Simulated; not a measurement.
**Geometry relaxation, with input and output: Ga15HO24 (charge −1) (part 2 of 3)**

Continued. System: Ga15HO24 (defect cell, 40 atoms in the cell, total charge −1). Method: DFT PBE, scalar-relativistic, plane waves, PAW, spin-polarised; cutoff 420 eV, 2×2×2 k-mesh, Gaussian smearing of 0.01 eV, collinear spins. The structure derives from an entry of the Crystallography Open Database.

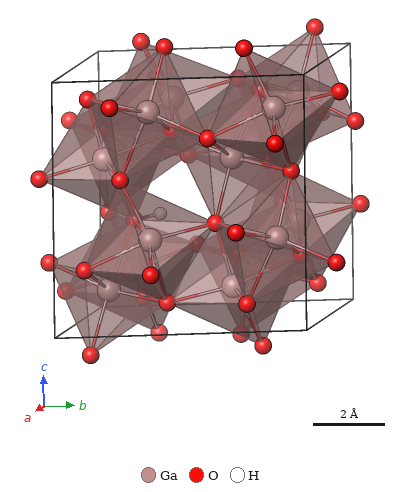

The geometry at step 6 of the log (polyhedral view of the cell of the calculation, seen slightly off an axis; polyhedra are completed across the faces of the cell).

What the program printed, continued:
```
relax step   3: F+E_penalty+E_count = -70377.97774219 eV  Δ(F+E_penalty+E_count) = -1.645e-2 eV  max|allowed force component| = 6.941e-2 eV/Å  Δτ_max = 0.0195 Å  (12 SCF iters, dr2 threshold 2.69e-6 eV, accepted)
SCF 4 converged in 13 iterations: F = -70377.978839 eV  dr2 = 6.51e-9
relax step   4: F+E_penalty+E_count = -70377.97883912 eV  Δ(F+E_penalty+E_count) = -1.097e-3 eV  max|allowed force component| = 7.371e-2 eV/Å  Δτ_max = 0.0306 Å  (13 SCF iters, accepted)
SCF 5 converged in 15 iterations: F = -70377.981406 eV  dr2 = 2.91e-10
relax step   5: F+E_penalty+E_count = -70377.98140582 eV  Δ(F+E_penalty+E_count) = -2.567e-3 eV  max|allowed force component| = 4.767e-2 eV/Å  Δτ_max = 0.0183 Å  (15 SCF iters, accepted)
SCF 6 converged in 12 iterations: F = -70377.982105 eV  dr2 = 2.06e-8
relax step   6: F+E_penalty+E_count = -70377.98210519 eV  Δ(F+E_penalty+E_count) = -6.994e-4 eV  max|allowed force component| = 4.955e-2 eV/Å  Δτ_max = 0.0230 Å  (12 SCF iters, dr2 threshold 9.51e-7 eV, accepted)
SCF 7 converged in 10 iterations: F = -70377.982589 eV  dr2 = 8.31e-8
relax step   7: F+E_penalty+E_count = -70377.98258854 eV  Δ(F+E_penalty+E_count) = -4.834e-4 eV  max|allowed force component| = 1.219e-2 eV/Å  Δτ_max = 0.0086 Å  (10 SCF iters, dr2 threshold 1.03e-6 eV, accepted)
iter 1 solved again at ethr=2.44e-11 eV; its pass at ethr=3.10e-3 eV (dr2=8.33e-8 eV) is discarded
SCF iter   1: F=—  HF=-70377.982589 eV  |F-HF|=—  |Δ(HF+E_count)|=         —  Δρ=3.17e-6 (↑1.50e-6 ↓3.17e-6)  dr2=8.31e-8  dr2_m=5.25e-9  M=1.000 μB ∫|m|=1.107 μB  β_m=0.30  ethr=2.44e-11  ⟨swp⟩=1.0  Hψ=3952  notcnv=0
preconditioner: auto → Resta (q_TF=auto, 2.654 Å⁻¹)  ε∞=4.7  [insulator: Δε(μ)=0.042 eV  Ē_g=17.831 eV  σ=0.010 eV  W_gap=1.00  n_scr=134 (ndim 8)  ℏωp=34.2 eV  f_vac=0.025  D(μ)=0.36/eV (n_scr^D=0)  ε∞_Penn≈4.7]
spin=Collinear: Resta preconditioning applied to the charge; magnetization (m = ρ↑ − ρ↓) channel mixes plain (no charge-response kernel on spin).
iter 2 did not close the SCF: its close was put off for a magnetic moment that had not settled (scf_convergence_deferred on its scf_iter line)
SCF iter   2: F=-70377.982589 eV  HF=-70377.982589 eV  |F-HF|=5.70e-9  |Δ(HF+E_count)|=   1.25e-9  Δρ=1.73e-6 (↑7.91e-7 ↓1.73e-6)  dr2=2.60e-8  dr2_m=1.95e-9  M=1.000 μB ∫|m|=1.107 μB  β_m=0.29  ethr=2.44e-11  ⟨swp⟩=8.0  Hψ=8625  notcnv=0
iter 3 did not close the SCF: its close was put off for a magnetic moment that had not settled (scf_convergence_deferred on its scf_iter line)
SCF iter   3: F=-70377.982589 eV  HF=-70377.982589 eV  |F-HF|=5.57e-9  |Δ(HF+E_count)|=   2.76e-9  Δρ=1.64e-6 (↑6.21e-7 ↓1.64e-6)  dr2=2.10e-8  dr2_m=2.05e-9  M=1.000 μB ∫|m|=1.107 μB  β_m=0.30  ethr=7.64e-12  ⟨swp⟩=6.1  Hψ=7838  notcnv=0
SCF iter   4: F=-70377.982589 eV  HF=-70377.982589 eV  |F-HF|=1.15e-9  |Δ(HF+E_count)|=   2.42e-9  Δρ=8.52e-7 (↑5.02e-7 ↓8.52e-7)  dr2=7.78e-9  dr2_m=4.17e-10  M=1.000 μB ∫|m|=1.107 μB  ethr=6.15e-12  ⟨swp⟩=6.0  Hψ=7814  notcnv=0
SCF 8 converged in 4 iterations: F = -70377.982589 eV  dr2 = 7.78e-9
relax step   8: F+E_penalty+E_count = -70377.98258860 eV  Δ(F+E_penalty+E_count) = -5.301e-8 eV  max|allowed force component| = 1.212e-2 eV/Å  Δτ_max = 0.0000 Å  (4 SCF iters, accepted)
```

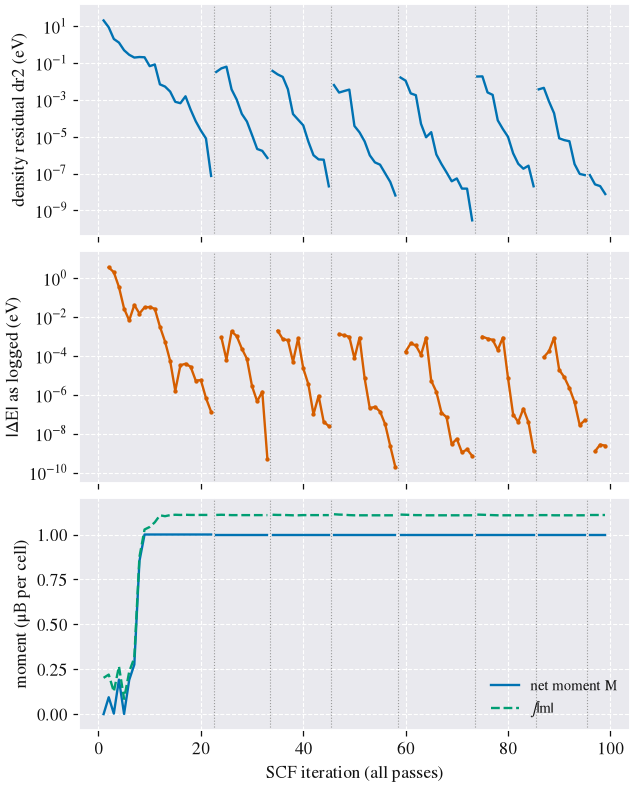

Convergence of the self-consistent field: density residual dr2, size of the energy change and magnetic moment against the SCF iteration. The dotted lines part the SCF passes of the relaxation: geometry steps, rejected trials and re-solves on a re-selected basis. The 8 passes take 4 to 22 iterations each, 99 in all. The net moment goes from 0.0 to 1.0 μB per cell.

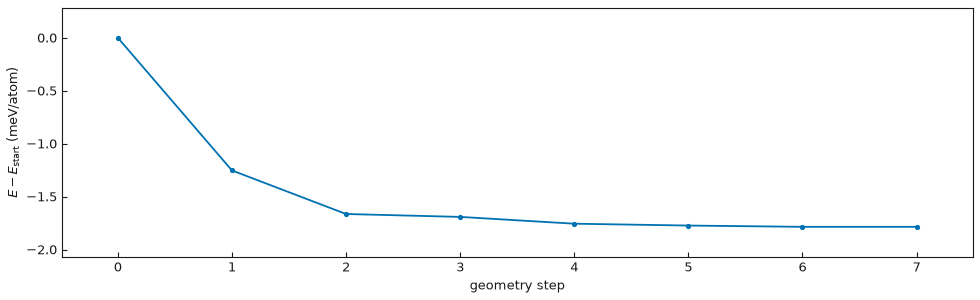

Progress of the relaxation, step by step (the first geometry is step 0 here and step 1 in the log).

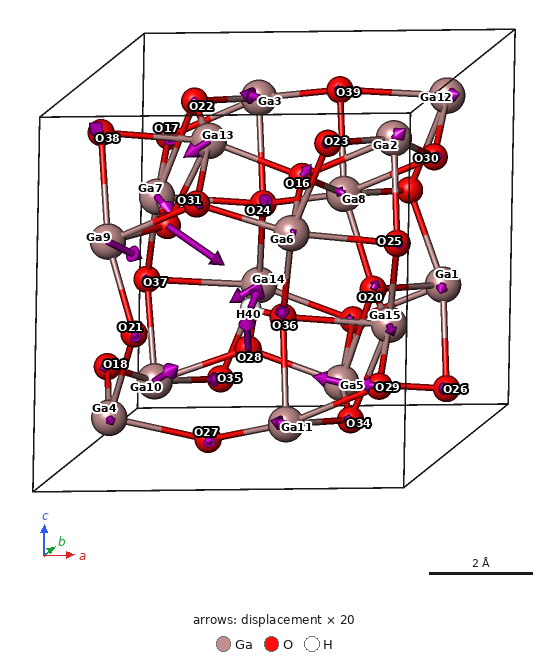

The starting structure with the displacements as pink arrows, magnified 20 times (ball-and-stick view of the cell of the calculation, seen slightly off an axis). The atom that moves furthest is O32 (0.069 Å). By element the largest moves are O 0.069 Å, Ga 0.050 Å, H 0.032 Å. The cell stays as it was. Among the contacts that change: Ga10–O26 1.995 → 2.033 Å, Ga9–O17 1.988 → 2.023 Å, Ga7–O17 2.096 → 2.130 Å, Ga4–O29 2.036 → 2.064 Å. Among the angles that change: O32–Ga13–O38 74.6° → 77.8°, O27–Ga13–O32 155.3° → 158.3°, O21–Ga14–O28 154.5° → 157.3°. After 7 geometry steps the energy has fallen by 1.8 meV per atom. Largest force component: 0.38 eV/Å at the start, 0.012 eV/Å at the end. (Atoms are counted from 1 in the order of the input.)

```
SCF converged after 4 iterations
Magnetization: 1.0000 μB (171.0000 up, 170.0000 down)
Absolute magnetization: 1.1053 μB (∫|ρ↑−ρ↓|, with the PAW one-centre terms)
Spin contamination: 0.0018 ħ² per cell (⟨S²⟩ above its minimum at these occupations)
Per-site moments (μB) at R_I (Å): [(-4.1016466000414595e-5, 0.7963709152480388), (-0.00018389765541665306, 0.7922597117554763), (-0.00014588711478135996, 0.7949605975495134), (0.0011849867019094143, 0.8098291064565193), (-0.00031031584186135274, 0.7885814088028685), (-7.015993500626824e-5, 0.7948567982616311), (-0.00018799492525688337, 0.787663006985592), (-0.00010383643649813923, 0.8023069832305996), (-0.0004708090032600657, 0.7779401098507599), (-0.00017023993994400645, 0.7766150964850231), (1.5871157000148922e-5, 0.7802578157215282), (1.331677139606844e-5, 0.7972049112010703), (0.0005506324828796083, 0.778581997758049), (0.00042104319845909016, 0.7739512423653235), (-2.969712818055673e-5, 0.7708397998922055), (0.0067326187264596556, 0.806744347269619), (0.010360761331911833, 0.7972049112010703), (0.06459551262705711, 0.7708397998922055), (0.012489441416750392, 0.7994560025918694), (0.01679653775699241, 0.8025493159910656), (0.043237959356158914, 0.7739512423653235), (0.01296801143340922, 0.8057892560959624), (0.009593275799298341, 0.8066596928908343), (0.006823961367040057, 0.8023069832305996), (0.005631204351303524, 0.8060329959456645), (0.005210962646526124, 0.7996012967162353), (0.08792308934048453, 0.778581997758049), (0.2020627789692361, 0.7885814088028685), (0.015725856103168484, 0.7963709152480388), (0.0038834321025577184, 0.8063336683436662), (0.015713004972954858, 0.7948567982616311), (0.14200359781109137, 0.787663006985592), (0.003203739595497296, 0.8005845149552624), (0.013606201535722446, 0.802923506283683), (0.09985375012743383, 0.7949605975495134), (0.0014074694064001823, 0.4060028404359013), (0.010761272089012753, 0.7968571791586625), (0.09835779200076898, 0.7922597117554763), (0.0058570644026951, 0.8038632788080483), (-0.00011559607539476437, 0.4060028404359013)]
Free energy (F): -70377.982589 eV
Harris-Foulkes:  -70377.982589 eV  (|F-HF|=1.15e-9)
Internal energy: -70377.982570 eV  (E = F + TS)
E sigma→0 (E₀):  -70377.982580 eV
Entropy (-TS):   -0.000018 eV (-0.000 meV/atom)
Fermi energy:    8.219563 eV
--- Per-component energies (eV) ---
  E_band       = -325.855371
  E_kinetic    = 5978.163818
  E_local      = -34379.304201  (includes V_loc(G=0)·N_el)
  E_nonlocal   = 7662.058445
  E_hartree    = 15412.615347
  E_xc         = -2795.020482
  E_vxc        = -3121.627413  (∫ρ·V_xc dr)
  E_paw        = -33783.811895  (= ΣΔE_a)
  E_vpaw       = -7290.433374  (= ΣTr[D̂ρ^β])
  E_aug_tail   = 0.056190  (compensation charges beyond the density's cutoff)
  E_ewald      = -28472.739792
  E_smearing   = -0.000018  (= −TS)
  E_closure    = -0.000000  (closes the sum)
  E_deformation_potential = -17.225368  (in the stress; not in F)
  Σ components = -70377.982589   (vs F -70377.982589, Δ=0.00e0)
--- Forces (eV/Å), atoms counted from 1 ---
  atom   1  Ga    -0.00408212    -0.00920250     0.01028464
  atom   2  Ga    -0.00107114    -0.00549556     0.00123026
  atom   3  Ga     0.01098526    -0.00427380    -0.00755603
  atom   4  Ga     0.00808817     0.00334028    -0.00738756
  atom   5  Ga    -0.00131502    -0.00293861     0.00563845
  atom   6  Ga     0.00439071    -0.00167063     0.00510490
  atom   7  Ga     0.00317228     0.00055787    -0.00373804
  atom   8  Ga    -0.00345839     0.00232403     0.00001179
  atom   9  Ga     0.00151307     0.00764367     0.00334211
  atom  10  Ga     0.00575225     0.00376218    -0.00280065
  atom  11  Ga    -0.01212270    -0.00041479     0.00763208
  atom  12  Ga    -0.00860827    -0.01020019     0.00614643
  atom  13  Ga     0.00393259    -0.00413061    -0.00939454
  atom  14  Ga     0.00205403     0.00552633     0.00029119
  atom  15  Ga    -0.00868251     0.00751776    -0.00458622
  atom  16  O      0.00560400     0.00045470    -0.00348529
  atom  17  O     -0.00133017    -0.00069584     0.00169991
  atom  18  O      0.00061804    -0.00137715     0.00046679
  atom  19  O      0.00129151     0.00318893    -0.00236940
  atom  20  O      0.00212450     0.00086313    -0.00516737
  atom  21  O     -0.00305154    -0.00511168    -0.00404781
  atom  22  O     -0.00446325     0.00199490     0.00613134
  atom  23  O      0.00043315     0.00108335    -0.00247008
  atom  24  O     -0.00267053    -0.00537738     0.00281743
  atom  25  O      0.00369864     0.00135093    -0.00425763
  atom  26  O      0.00135179     0.00071420    -0.00267013
  atom  27  O      0.00165769    -0.00065551     0.00217607
  atom  28  O     -0.00552945    -0.00227810     0.00040665
  atom  29  O     -0.00215171    -0.00529492     0.00152156
  atom  30  O      0.00680233     0.00309945    -0.00111397
  atom  31  O     -0.00710691     0.00233334     0.00247734
  atom  32  O     -0.00204242    -0.00318693     0.00173392
  atom  33  O      0.00207400     0.00352979    -0.00302127
  atom  34  O      0.00611995     0.00421622    -0.00072039
  atom  35  O     -0.00510831    -0.00255979    -0.00090349
  atom  36  O      0.00760742     0.00312269    -0.00230720
  atom  37  O     -0.00182302    -0.00625316     0.00079131
  atom  38  O     -0.00518885     0.00656856     0.00907389
  atom  39  O      0.00203136     0.00083052    -0.00093770
  atom  40  H     -0.00147916     0.00713429    -0.00005725
  max |Σ_I F_I| component: 4.00e-5 eV/Å
--- Charged-cell corrections in eV (Makov–Payne, q = -1.000 e, ε = [14.014, 14.014, 21.086]) ---
  F (periodic)     = -70377.982589  (uncorrected; the corrections below are reported, never added to it)
  E_corr1          = +0.172465  (monopole, q²α_M/2ε̄L, of the cell on which ε is isotropic)
  F Makov-Payne    = -70377.810124  (F + E_corr1; no measured alignment; for a localised charge, not one spread in a band: unchecked)
  no potential alignment in this run, which stands beside a crystal: run the host's input off dft write-host-input, and read the two finished runs by dft place-levels (neither reads a slab, a wire or a sheet, whose cell leaves a vacuum)
--- Band table (eV; the first three rows and the last of 8) ---
  k-point 0 ↑: bands = ["-10.9332", "-10.3236", "-9.8961", "-9.8079", "-9.6982", "-9.4982", "-9.3887", "-9.3110", "-9.1146", "-9.0801", "-9.0491", "-9.0167", "-8.9435", "-8.9146", "-8.8745", "-8.8657", "-8.8548", "-8.8224", "-8.7953", "-8.7621", "-8.7240", "-8.6483", "-8.6255", "-8.5837", "-4.8517", "-4.8388", "-4.8231", "-4.8073", "-4.7908", "-4.7770", "-4.7620", "-4.7551", "-4.7495", "-4.7378", "-4.7262", "-4.7169", "-4.7078", "-4.6988", "-4.6918", "-4.6856",
      "-4.6714", "-4.6632", "-4.6544", "-4.6514", "-4.6401", "-4.6348", "-4.6310", "-4.6191", "-4.6147", "-4.6082", "-4.5977", "-4.5939", "-4.5810", "-4.5780", "-4.5667", "-4.5592", "-4.5532", "-4.5421", "-4.5404", "-4.5302", "-4.5211", "-4.5127", "-4.5025", "-4.4921", "-4.4857", "-4.4765", "-4.4717", "-4.4630", "-4.4534", "-4.4485", "-4.4310", "-4.4062", "-4.4011", "-4.3832", "-4.3715", "-4.3674", "-4.3536", "-4.3461", "-4.3392", "-4.3211",
      "-4.3080", "-4.2960", "-4.2816", "-4.2430", "-4.2332", "-4.1992", "-4.1815", "-4.1504", "-4.1359", "-4.1210", "-4.1070", "-4.0004", "-3.9342", "-3.9188", "-3.8259", "-3.7628", "-3.6561", "-3.6187", "-3.5337", "1.1335", "1.4117", "1.5728", "1.7051", "1.9736", "2.2362", "2.4306", "2.5067", "2.5760", "2.6251", "2.7032", "2.8312", "3.2380", "3.2727", "3.3212", "3.4850", "3.7434", "4.1481", "4.2824", "4.3048", "4.4445",
      "4.5522", "4.6117", "4.6593", "4.6995", "4.7845", "4.9022", "4.9350", "5.0463", "5.1626", "5.3973", "5.5197", "5.5898", "5.6472", "5.6995", "5.7651", "5.8773", "5.9329", "6.0318", "6.1220", "6.2443", "6.3012", "6.3768", "6.4300", "6.4786", "6.5712", "6.6633", "6.7499", "6.8911", "6.9739", "7.0351", "7.0978", "7.1531", "7.2090", "7.3038", "7.3578", "7.3987", "7.4133", "7.4754", "7.5160", "7.5355",
      "7.5703", "7.5971", "7.6127", "7.6353", "7.6901", "7.7424", "7.7793", "7.8522", "7.8688", "7.9054", "8.0538", "11.9135", "13.9620", "13.9917", "14.0406", "14.2153", "14.2607", "14.3126", "14.5500", "14.7277", "14.7858", "14.8521", "15.0644", "15.1244", "15.2340", "16.1942", "16.5936", "16.6877", "16.7546", "16.9738", "17.4522", "17.7913", "17.8615", "18.0702", "18.2594", "18.2680", "18.3222", "18.4308", "18.5080", "18.5487",
      "18.7602", "18.7937", "18.8599", "18.9365", "19.0412", "19.3582", "19.4890", "19.5425", "19.7332", "19.7532", "19.8153"]
  k-point 1 ↑: bands = ["-10.9277", "-10.3138", "-9.9404", "-9.8248", "-9.7098", "-9.4818", "-9.3619", "-9.3003", "-9.0990", "-9.0582", "-9.0180", "-8.9918", "-8.9655", "-8.9376", "-8.8804", "-8.8644", "-8.8402", "-8.8300", "-8.8118", "-8.7773", "-8.7390", "-8.6379", "-8.6225", "-8.5967", "-4.8518", "-4.8385", "-4.8241", "-4.8002", "-4.7913", "-4.7781", "-4.7701", "-4.7625", "-4.7490", "-4.7320", "-4.7270", "-4.7162", "-4.7130", "-4.7092", "-4.6940", "-4.6839",
      "-4.6782", "-4.6632", "-4.6595", "-4.6491", "-4.6399", "-4.6356", "-4.6241", "-4.6172", "-4.6080", "-4.6047", "-4.5976", "-4.5900", "-4.5823", "-4.5775", "-4.5676", "-4.5553", "-4.5516", "-4.5456", "-4.5326", "-4.5303", "-4.5248", "-4.5125", "-4.4988", "-4.4956", "-4.4833", "-4.4749", "-4.4703", "-4.4626", "-4.4540", "-4.4386", "-4.4268", "-4.4148", "-4.3944", "-4.3862", "-4.3733", "-4.3627", "-4.3455", "-4.3373", "-4.3287", "-4.3112",
      "-4.3026", "-4.2883", "-4.2667", "-4.2578", "-4.2243", "-4.2175", "-4.1887", "-4.1458", "-4.1433", "-4.1338", "-4.0968", "-4.0207", "-3.9830", "-3.9077", "-3.8319", "-3.7736", "-3.6594", "-3.6014", "-3.5268", "1.1617", "1.4156", "1.7210", "1.9715", "2.0407", "2.1015", "2.1648", "2.3035", "2.4188", "2.5053", "2.6369", "2.8599", "3.3177", "3.4631", "3.5880", "3.6671", "3.8454", "4.0432", "4.0818", "4.2400", "4.3583",
      "4.4307", "4.5194", "4.6240", "4.7288", "4.8752", "4.9861", "5.0742", "5.1949", "5.2550", "5.3269", "5.4226", "5.4801", "5.5746", "5.6947", "5.7471", "5.8270", "5.9208", "5.9800", "6.0430", "6.2676", "6.3712", "6.4784", "6.5591", "6.6314", "6.6582", "6.7681", "6.7921", "6.9187", "6.9540", "7.0154", "7.0895", "7.1084", "7.1987", "7.2268", "7.2978", "7.3343", "7.4048", "7.4138", "7.4502", "7.5030",
      "7.5180", "7.5347", "7.5861", "7.6279", "7.6872", "7.7199", "7.7974", "7.8203", "7.8900", "7.9727", "8.0674", "12.1369", "13.7062", "13.7877", "13.9251", "14.2410", "14.3816", "14.5197", "14.6348", "14.7572", "14.9718", "15.0253", "15.1750", "15.2539", "15.6830", "15.9368", "16.5398", "16.7506", "16.8170", "16.9468", "17.0935", "17.1509", "17.3772", "17.4824", "17.6395", "17.7656", "18.0281", "18.3013", "18.5870", "18.7926",
      "19.1507", "19.2279", "19.3990", "19.4573", "19.5230", "19.6158", "19.7487", "19.8187", "19.8978", "20.0216", "20.0848"]
```

A run of the PBE relaxation behind this (40 atoms in its input) took 4.8 min on 8 threads of Arm Neoverse V1, with a peak memory of 3.1 GiB. Launch command: `dft run input.yaml --threads 8 --pin off --max-ram 22528MiB --backend cpu --events-out ev --progress --plain --runs-dir out`. The machine was shared with other jobs. The program was a development build.
